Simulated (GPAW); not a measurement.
# SiO2 (P6_222) in GPAW: further runs

Aim: see how the results for SiO2 move with the level of theory and the settings. Levels: TB-mBJ, r2SCAN. Tasks: single point, band structure.

Program: GPAW 26.7.0. These are calculated values, not measurements. Logs are shortened: lines on timing, memory, paths and dates and some standing lists are left out, and cuts for length are marked. The log counts tension as positive stress, the text compression.

### Step 1. The structure

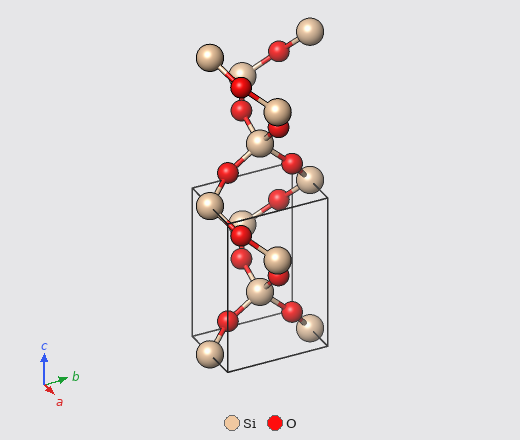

The structure, seen slightly off an axis (silicon light orange, oxygen red).

The cell comes from a database or a generator and needn't be the stable form of this composition.

### Step 2. Single point, TB-mBJ

run.py

```python
from ase import Atoms
from ase.dft.bandgap import bandgap
from ase.io import write
from gpaw import GPAW, PW

atoms = Atoms(['Si', 'Si', 'Si', 'O', 'O', 'O', 'O', 'O', 'O'],
              cell=[[5.0610887587, 0.0, 0.0],
                    [-2.5305443793, 4.3830314358, 0.0],
                    [0.0, 0.0, 5.54050141]],
              scaled_positions=[[0.5, 0.0, 0.0],
                                [0.5, 0.5, 0.3333333333],
                                [0.0, 0.5, 0.6666666667],
                                [0.41725657, 0.208628285, 0.1666666667],
                                [0.791371715, 0.208628285, 0.8333333333],
                                [0.208628285, 0.41725657, 0.5],
                                [0.58274343, 0.791371715, 0.1666666667],
                                [0.208628285, 0.791371715, 0.8333333333],
                                [0.791371715, 0.58274343, 0.5]],
              pbc=True)

calc = GPAW(mode=PW(800),
            xc='TB09',
            kpts={'size': (4, 4, 4), 'gamma': True},
            occupations={'name': 'fermi-dirac', 'width': 0.05},
            nbands=43,
            convergence={'density': 1e-05, 'energy': 1e-05},
            eigensolver='cg',
            maxiter=150,
            txt='gpaw.txt')
atoms.calc = calc
energy = atoms.get_potential_energy()
calc.write('gs.gpw')
write('result.traj', atoms)
print('Fermi level:', round(calc.get_fermi_level(), 4), 'eV')
print(f'Gap: {bandgap(calc)[0]:.4f} eV, direct: {bandgap(calc, direct=True)[0]:.4f} eV')
```

Potentials or basis: GPAW PAW data sets for LDA (gpaw-data 1.2.1), pw.

Started as:

```console
> OMP_NUM_THREADS=1 python run.py
```

gpaw.txt:

```text
___ ___ ___ _ _ _
 |   |   |_  | | | |
 | | | | | . | | | |
 |__ |  _|___|_____|  26.7.0
 |___|_|

Input parameters:
  convergence: {density: 1e-05,
                energy: 1e-05}
  eigensolver: cg
  kpts: {gamma: True,
         size: (4, 4, 4)}
  maxiter: 150
  mode: {ecut: 800.0,
         name: pw}
  nbands: 43
  occupations: {name: fermi-dirac,
                width: 0.05}
  xc: TB09

System changes: positions, numbers, cell, pbc, initial_charges, initial_magmoms

Initialize ...

species:
  Si:
    name:    Silicon
    Z:       14.0
    valence: 4
    core:    10
    charge:  0.0  # [|e|]
    compensation charges:
      type: gauss
      rc: 0.33  # [Å]
      lmax: 2
    cutoffs:
      filter: 1.86  # [Å]
      core: 2.06  # [Å]
    projectors
    | kind |    occ | energy [eV] | rcut [Å] |
    |------|--------|-------------|----------|
    |   3s |  2.000 |     -10.878 |    1.058 |
    |   3p |  2.000 |      -4.162 |    1.058 |
    |    s |        |      16.334 |    1.058 |
    |    p |        |      23.049 |    1.058 |
    |    d |        |       0.000 |    1.058 |

    Using partial waves for Si as LCAO basis

  O:
    name:    Oxygen
    Z:       8.0
    valence: 6
    core:    2
    charge:  0.0  # [|e|]
    compensation charges:
      type: gauss
      rc: 0.21  # [Å]
      lmax: 2
    cutoffs:
      filter: 1.17  # [Å]
      core: 0.83  # [Å]
    projectors
    | kind |    occ | energy [eV] | rcut [Å] |
    |------|--------|-------------|----------|
    |   2s |  2.000 |     -23.752 |    0.688 |
    |   2p |  4.000 |      -9.195 |    0.598 |
    |    s |        |       3.459 |    0.688 |
    |    p |        |      18.016 |    0.598 |
    |    d |        |       0.000 |    0.619 |

    Using partial waves for O as LCAO basis

Reference energy: -35743.587959  # eV

Spin-paired calculation

Convergence criteria:
 Maximum [total energy] change in last 3 cyles: 1e-05 eV / valence electron
 Maximum integral of absolute [dens]ity change: 1e-05 electrons / valence electron
 Maximum integral of absolute [eigenst]ate change: 4e-08 eV^2 / valence electron
 Maximum number of scf [iter]ations: 150
 (Square brackets indicate name in SCF output, whereas a 'c' in
 the SCF output indicates the quantity has converged.)

Symmetries present (total): 4

  ( 1  0  0)  ( 1  0  0)  (-1  0  0)  (-1  0  0)
  ( 0  1  0)  (-1 -1  0)  ( 1  1  0)  ( 0 -1  0)
  ( 0  0  1)  ( 0  0 -1)  ( 0  0 -1)  ( 0  0  1)

64 k-points: 4 x 4 x 4 Monkhorst-Pack grid + [1/8,1/8,1/8]
21 k-points in the irreducible part of the Brillouin zone
       k-points in crystal coordinates                weights
   0:     0.00000000    0.00000000    0.00000000          1/64
   1:     0.00000000    0.00000000    0.25000000          2/64
   2:     0.00000000    0.00000000    0.50000000          1/64
   3:     0.00000000    0.25000000    0.00000000          2/64
   4:     0.00000000    0.25000000    0.25000000          4/64
   5:     0.00000000    0.25000000    0.50000000          2/64
   6:     0.00000000    0.50000000    0.00000000          1/64
   7:     0.00000000    0.50000000    0.25000000          2/64
   8:     0.00000000    0.50000000    0.50000000          1/64
   9:     0.25000000    0.00000000    0.00000000          4/64
          ...
  20:     0.50000000    0.50000000    0.50000000          2/64

Wave functions: Plane wave expansion
  Cutoff energy: 800.000 eV
  Number of coefficients (min, max): 6290, 6330
  Pulay-stress correction: 0.000000 eV/Ang^3 (de/decut=0.000000)
  Using FFTW library
  ScaLapack parameters: grid=1x1, blocksize=None
  Wavefunction extrapolation:
    Improved wavefunction reuse through dual PAW basis

Occupation numbers: Fermi-Dirac:
  width: 0.0500  # eV

Eigensolver
   CG(niter=4, rtol=3.0e-01)

Densities:
  Coarse grid: 35*35*40 grid
  Fine grid: 70*70*80 grid
  Total Charge: 0.000000

Density mixing:
  Method: separate
  Backend: msr1
  Linear mixing parameter: 0.05
  old densities: 10
  Width of damping distribution: 1.1
  Damping of long wavelength oscillations: 20

Hamiltonian:
  XC and Coulomb potentials evaluated on a 70*70*80 grid
  Using the TB09 Exchange-Correlation functional
  External potential:
    NoExternalPotential

XC parameters: TB09 with 2 nearest neighbor stencil

Number of atoms: 9
Number of atomic orbitals: 36
Number of bands in calculation: 43
Number of valence electrons: 48
Bands to converge: occupied

... initialized

Initializing position-dependent things.

Density initialized from atomic densities
Creating initial wave functions:
  36 bands from LCAO basis set
  7 bands from random numbers

          O

         Si        O
           O      O
               Si
               O
               O

                Si

Atomic positions and initial magnetic moments

Positions:
   0 Si     2.530544    0.000000    0.000000    ( 0.0000,  0.0000,  0.0000)
   1 Si     1.265272    2.191516    1.846834    ( 0.0000,  0.0000,  0.0000)
   2 Si    -1.265272    2.191516    3.693668    ( 0.0000,  0.0000,  0.0000)
   3 O      1.583829    0.914424    0.923417    ( 0.0000,  0.0000,  0.0000)
   4 O      3.477259    0.914424    4.617085    ( 0.0000,  0.0000,  0.0000)
   5 O      0.000000    1.828849    2.770251    ( 0.0000,  0.0000,  0.0000)
   6 O      0.946715    3.468607    0.923417    ( 0.0000,  0.0000,  0.0000)
   7 O     -0.946715    3.468607    4.617085    ( 0.0000,  0.0000,  0.0000)
   8 O      2.530544    2.554183    2.770251    ( 0.0000,  0.0000,  0.0000)

Unit cell:
           periodic     x           y           z      points  spacing
  1. axis:    yes    5.061089    0.000000    0.000000    35     0.1252
  2. axis:    yes   -2.530544    4.383031    0.000000    35     0.1252
  3. axis:    yes    0.000000    0.000000    5.540501    40     0.1385

  Lengths:   5.061089   5.061089   5.540501
  Angles:   90.000000  90.000000 120.000000

Effective grid spacing dv^(1/3) = 0.1359

iter:   1  2816.511568
iter:   2  2852.046652   +1.29  -0.59
iter:   3  2845.627262   +0.56  -0.87
iter:   4  2860.858316   -0.16  -0.81
iter:   5  2873.493501   -0.08  -1.02
iter:   6  2884.572516   -0.42  -1.21
iter:   7  2886.652067   -1.40  -1.46
iter:   8  2886.750547   -1.62  -1.63
iter:   9  2887.585272   -2.23  -1.65
iter:  10  2889.337585   -1.45  -1.72
iter:  11  2889.265099   -1.39  -1.93
[... 21 lines left out ...]
iter:  33  2894.562954   -5.68  -3.58
iter:  34  2894.554158   -5.90  -3.71
iter:  35  2894.526545   -5.48  -3.75
iter:  36  2894.509922   -5.30  -4.05
iter:  37  2894.461775   -5.29  -4.04
iter:  38  2894.476411   -5.67  -4.56
iter:  39  2894.447700   -6.06  -4.48
iter:  40  2894.455500   -6.17  -4.79
iter:  41  2894.439330   -6.61  -4.71
iter:  42  2894.443306   -6.62  -4.76
iter:  43  2894.439784   -7.54c -5.20c
iter:  44  2894.441085   -7.74c -5.12c
iter:  45  2894.440193   -8.13c -6.04c
iter:  46  2894.441754   -8.55c -5.96c
iter:  47  2894.441876   -8.17c -6.52c
iter:  48  2894.442295   -9.42c -6.44c
iter:  49  2894.443064   -8.61c -6.36c
iter:  50  2894.442663   -8.88c -6.28c
iter:  51  2894.442821c  -9.26c -6.21c

Converged after 51 iterations.

Dipole moment: (0.000000, -0.000000, -0.000000) |e|*Ang

Energy contributions relative to reference atoms: (reference = -35743.587959)

Kinetic:        +11.735582
Potential:      +16.354020
External:        +0.000000
XC:            +2868.625923
Entropy (-ST):   -0.000000
Local:           -2.272705
SIC:             +0.000000
--------------------------
Free energy:   +2894.442821
Extrapolated:  +2894.442821

Showing only first 2 kpts
 Kpt  Band  Eigenvalues  Occupancy
  0    22      1.48840    2.00000
  0    23      1.64495    2.00000
  0    24     10.51817    0.00000
  0    25     13.66429    0.00000

  1    22      1.70595    2.00000
  1    23      1.78447    2.00000
  1    24     11.02929    0.00000
  1    25     13.41549    0.00000

Fermi level: 2.98528

Gap: 8.702 eV
Transition (v -> c):
  (s=0, k=2, n=23, [0.00, 0.00, 0.50]) -> (s=0, k=0, n=24, [0.00, 0.00, 0.00])
Direct/indirect transitions are different
Direct gap: 8.873 eV
Transition at: (s=0, k=0, n=23, [0.00, 0.00, 0.00])
Writing to gs.gpw (mode='')
```

Wall time 10 min (1 thread of Arm Neoverse V2, shared host); peak memory 0.43 GiB.

Results:

| Property | Result |
| --- | --- |
| Band gap on the k mesh | 8.70 eV, indirect (least direct gap 8.87 eV) |

Caveat: a model potential gives levels but no total energy; the PAW data sets were made with another functional, which shifts forces and pressure a little. A k mesh can miss the band edges.

### Step 3. Band structure, r2SCAN

run.py: that of step 2 with these lines changed.

```diff
@@ -3,2 +3,3 @@
 from ase.io import write
+from ase.units import GPa
 from gpaw import GPAW, PW
@@ -21,4 +22,4 @@
 calc = GPAW(mode=PW(800),
-            xc='TB09',
-            kpts={'size': (4, 4, 4), 'gamma': True},
+            xc='MGGA_X_R2SCAN+MGGA_C_R2SCAN',
+            kpts={'size': (4, 4, 3), 'gamma': True},
             occupations={'name': 'fermi-dirac', 'width': 0.05},
@@ -26,3 +27,2 @@
             convergence={'density': 1e-05, 'energy': 1e-05},
-            eigensolver='cg',
             maxiter=150,
@@ -31,5 +31,18 @@
 energy = atoms.get_potential_energy()
+forces = atoms.get_forces()
+stress = atoms.get_stress()
 calc.write('gs.gpw')
 write('result.traj', atoms)
+print(f'Energy: {energy:.6f} eV')
+print('Forces (eV/A):')
+print(forces.round(4))
+print('Stress (GPa):', (stress / GPa).round(3))
 print('Fermi level:', round(calc.get_fermi_level(), 4), 'eV')
 print(f'Gap: {bandgap(calc)[0]:.4f} eV, direct: {bandgap(calc, direct=True)[0]:.4f} eV')
+
+path = atoms.cell.bandpath('GMKGALHA,LM,KH', npoints=60, eps=1e-4)
+bs_calc = calc.fixed_density(kpts=path, symmetry='off', nbands=67,
+                             convergence={'bands': 'CBM+6.0', 'eigenstates': 1e-6}, txt='bands.txt')
+bs = bs_calc.band_structure()
+bs.write('bs.json')
+print(f'Gap on the path: {bandgap(bs_calc)[0]:.4f} eV')
```

Potentials or basis: GPAW PAW data sets (gpaw-data 1.2.1), pw.

Started as:

```console
> OMP_NUM_THREADS=1 python run.py
```

Wall time 15 min (1 thread of Arm Neoverse V2, shared host); peak memory 0.93 GiB.

It converged, with:

| Property | Result |
| --- | --- |
| Free energy | -89.4776 eV |
| Pressure | 3.3 GPa |
| Largest force | 0.211 eV/Å |
| Band gap on the k mesh | 6.36 eV, indirect (least direct gap 6.56 eV) |
| Band gap along the path | 6.36 eV, indirect (least direct gap 6.56 eV) |

Forces on the atoms (eV/Å):
```
Si   0.000  0.000  0.000
Si   0.000  0.000  0.005
Si   0.000  0.000 -0.005
O   -0.179 -0.094  0.005
O    0.179 -0.094 -0.005
O    0.000 -0.211  0.000
O    0.179  0.094  0.005
O   -0.179  0.094 -0.005
O    0.000  0.211  0.000
```

Stress tensor (GPa, compression positive):
```
3.28 0.00 0.00
0.00 3.28 0.00
0.00 0.00 3.19
```

Levels at the corners of the path, in eV from the valence-band top:
| point | band 20 | band 21 | band 22 | band 23 | band 24 | band 25 | band 26 | band 27 | band 28 | band 29 |
| --- | --- | --- | --- | --- | --- | --- | --- | --- | --- | --- |
| Γ | -1.02 | -1.02 | -0.47 | -0.47 | -0.20 | 6.36 | 9.76 | 9.76 | 10.10 | 10.10 |
| M | -1.22 | -1.18 | -1.04 | -0.36 | -0.01 | 8.47 | 9.30 | 10.40 | 10.58 | 10.61 |
| K | -1.48 | -1.48 | -0.51 | -0.51 | -0.07 | 9.20 | 9.20 | 9.84 | 10.46 | 11.17 |
| Γ | -1.02 | -1.02 | -0.47 | -0.47 | -0.20 | 6.36 | 9.76 | 9.76 | 10.10 | 10.10 |
| A | -1.86 | -1.17 | -0.30 | -0.01 | -0.01 | 8.21 | 8.21 | 9.29 | 10.78 | 10.78 |
| L | -1.35 | -0.95 | -0.74 | -0.71 | -0.35 | 9.63 | 9.92 | 10.07 | 10.21 | 10.41 |
| H | -1.05 | -0.93 | -0.91 | -0.69 | -0.69 | 9.80 | 10.09 | 10.09 | 10.30 | 11.01 |
| A | -1.86 | -1.17 | -0.30 | -0.01 | -0.01 | 8.21 | 8.21 | 9.29 | 10.78 | 10.78 |
| L | -1.35 | -0.95 | -0.74 | -0.71 | -0.35 | 9.63 | 9.92 | 10.07 | 10.21 | 10.41 |
| M | -1.22 | -1.18 | -1.04 | -0.36 | -0.01 | 8.47 | 9.30 | 10.40 | 10.58 | 10.61 |
| K | -1.48 | -1.48 | -0.51 | -0.51 | -0.07 | 9.20 | 9.20 | 9.84 | 10.46 | 11.17 |
| H | -1.05 | -0.93 | -0.91 | -0.69 | -0.69 | 9.80 | 10.09 | 10.09 | 10.30 | 11.01 |

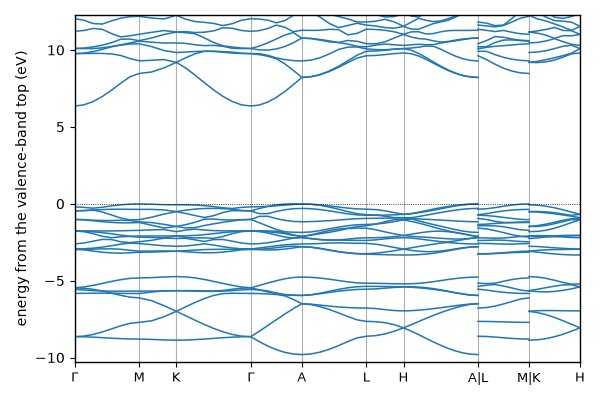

Bands along the path. Deeper bands lie below the picture.

Caveat: the PAW data sets were made with another functional, which shifts forces and pressure a little. r2SCAN opens gaps a little over a GGA but as a rule still falls short of measured ones.
